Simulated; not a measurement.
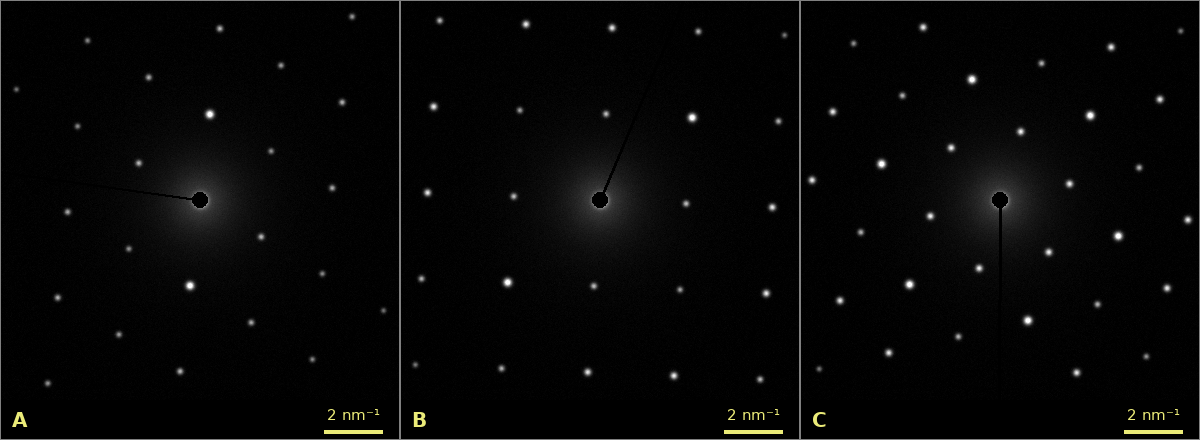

Simulated selected-area electron diffraction patterns (300 kV, kinematic approximation, thin crystal, B = 0.5 Å² for all atoms).

All three come from Te, space group P3_121 (No. 152), a = 4.62 Å, c = 5.91 Å (hexagonal axes). Structure: the geometry relaxed with the program, DFT r2SCAN, scalar-relativistic, plane waves, PAW.

**Assign the zone axes [001], [101], [211] to A, B and C.**

A is [101]: centred rectangular net of 0 1 0 at d = 4.00 Å and 1 0 -1 at d = 3.31 Å, at 65.5°. B is [211]: centred rectangular net of 0 1 -1 at d = 3.31 Å and -1 1 1 at d = 3.31 Å, at 88.4°. C is [001]: hexagonal net of 1 -1 0 at d = 4.00 Å and 1 0 0 at d = 4.00 Å, at 60.0°.

The r2SCAN cell relaxation behind this (3 atoms in its input) took 11 min (wall time) on one thread (processor not recorded). The program was a development build.
